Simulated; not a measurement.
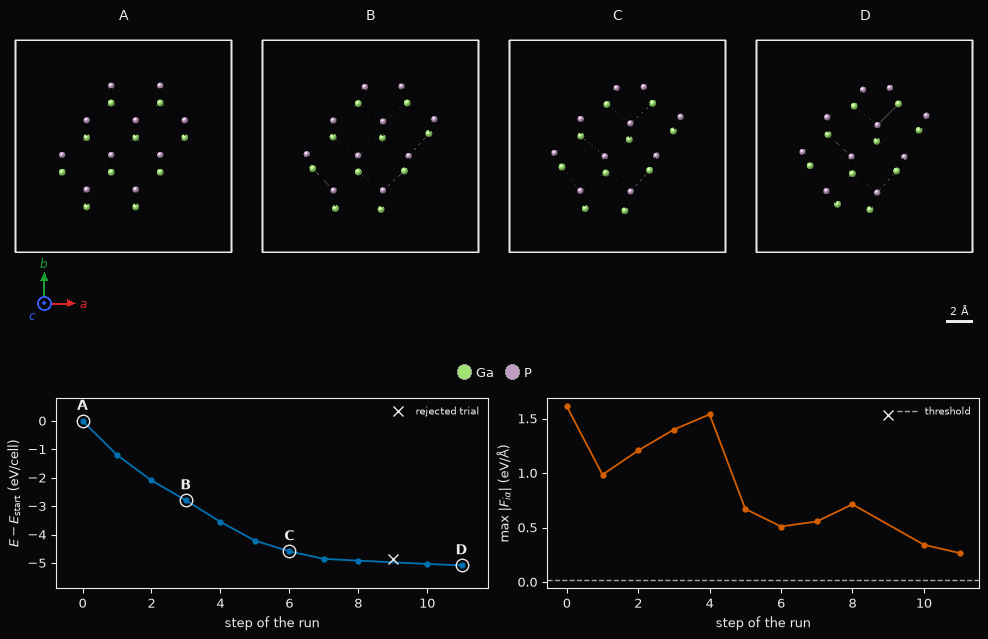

Frames of a relaxation of a wire of composition GaP, marked on the history of the run. A ball-and-stick model of the cell of the calculation, with the vacuum cut short (origin shifted), seen along the c axis.

Case: wire along [1 1 0], 20 atoms a period.

Computed with an electronic-structure code, DFT PBE, scalar-relativistic, plane waves, PAW. (plane-wave cutoff 420 eV; k-point mesh 1 × 1 × 9; occupations gaussian; smearing width 0.05 eV; collinear spin; cell relaxed at fixed a, b, alpha, beta, gamma; force threshold 0.02 eV/Å; at most 45 steps)

What happens along the run?

The run was cut off at its time limit before the relaxation converged, so the last structure is only a point on the way. The largest moves relative to the layer's centre, 0.92 Å, are those of P atoms. By element the largest moves are P 0.92 Å, Ga 0.81 Å. Along the periodic axis the drawn cell goes c 3.893 → 3.875 Å (−0.5 %). Among the contacts that change: P–P 3.893 → 2.147 Å, Ga–P 2.384 → 2.556 Å, Ga–P 2.384 → 2.523 Å, Ga–P 2.384 → 2.482 Å. New near contacts form, among them: P–P (3.89 → 2.15 Å). Among the angles between lasting bonds that change: Ga–P–Ga 109.5° → 86.4°, Ga–P–Ga 109.5° → 87.8°, Ga–P–Ga 109.5° → 88.9°. The energy falls by 5.084 eV per cell of the calculation in 10 accepted moves (11 points after the start). Largest force component: 1.6 eV/Å at the start, 0.27 eV/Å at the end. The line search rejected the trial step at point 9 of the run, counted from 0. The program noted that the starting moments weren't kept. The run took 46 min on 4 threads of Arm Neoverse V2, on a shared host, peak memory 4.9 GiB. From step 0 to 3: a P atom moves most (0.54 Å), energy −2.797 eV per cell of the calculation. From step 3 to 6: P atoms move most (0.38 Å), energy −1.794 eV per cell of the calculation. From step 6 to 11: a Ga atom moves most (0.54 Å), energy −0.493 eV per cell of the calculation.

```json
{"step": "0", "E − E(0), meV/atom": "0.00", "largest force component, eV/Å": "1.6115", "note": ""}
{"step": "1", "E − E(0), meV/atom": "-60.12", "largest force component, eV/Å": "0.9844", "note": ""}
{"step": "2", "E − E(0), meV/atom": "-104.84", "largest force component, eV/Å": "1.2074", "note": ""}
{"step": "3", "E − E(0), meV/atom": "-139.84", "largest force component, eV/Å": "1.3995", "note": ""}
{"step": "4", "E − E(0), meV/atom": "-177.66", "largest force component, eV/Å": "1.5383", "note": ""}
{"step": "5", "E − E(0), meV/atom": "-210.63", "largest force component, eV/Å": "0.6697", "note": ""}
{"step": "6", "E − E(0), meV/atom": "-229.55", "largest force component, eV/Å": "0.5092", "note": ""}
{"step": "7", "E − E(0), meV/atom": "-242.77", "largest force component, eV/Å": "0.5555", "note": ""}
{"step": "8", "E − E(0), meV/atom": "-245.94", "largest force component, eV/Å": "0.7126", "note": ""}
{"step": "9", "E − E(0), meV/atom": "-242.33", "largest force component, eV/Å": "1.5361", "note": "rejected"}
{"step": "10", "E − E(0), meV/atom": "-251.68", "largest force component, eV/Å": "0.3418", "note": ""}
{"step": "11", "E − E(0), meV/atom": "-254.18", "largest force component, eV/Å": "0.2656", "note": ""}
```
